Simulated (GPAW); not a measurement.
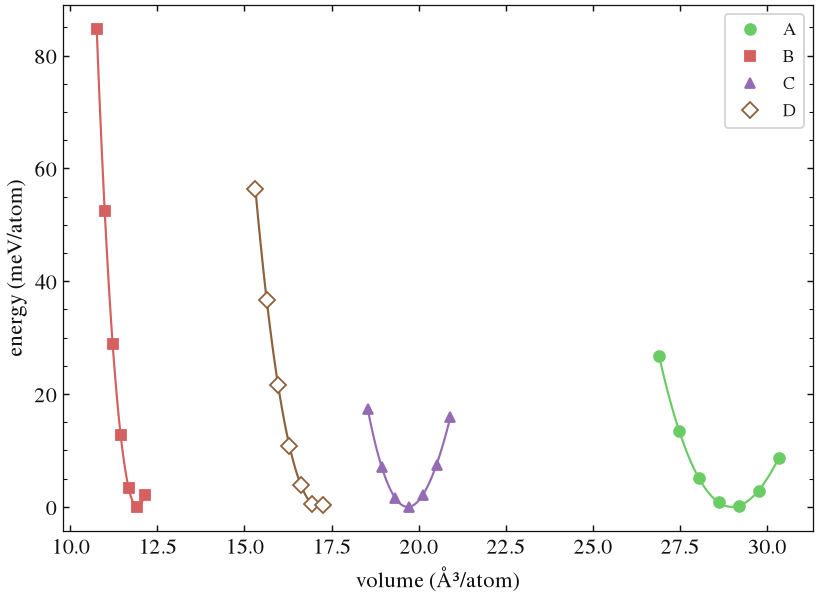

The plot gives the computed energy against volume, with one curve for each compound, for BeSe, GaN, GaSb and ZnS (all in space group F-43m (No. 216)). The labels are replaced by letters.

How it was computed, with GPAW 26.7.0: PAW DFT in plane waves, on a grid or in atomic orbitals, no spin polarisation; energies at scaled volumes of the given cell, shape and fractions fixed, counted from the fit's minimum, third-order Birch-Murnaghan fit. Level: C09-vdW.

```json
{"setting": "occupations", "value": "Fermi–Dirac"}
{"setting": "smearing width", "value": "0.05 eV"}
{"setting": "potentials", "value": "GPAW PAW data sets (gpaw data 1.2.1)"}
```

Question: Which letter stands for which compound?

Answer: A: GaSb; B: GaN; C: ZnS; D: BeSe.

Run times: 4 timed runs behind this (C09-vdW equation of state; inputs of 2 atoms) took 43 s to 2.1 min of wall time each, on one thread of various AMD EPYC, Arm Neoverse and Intel Xeon processors. The hosts were shared with other jobs.
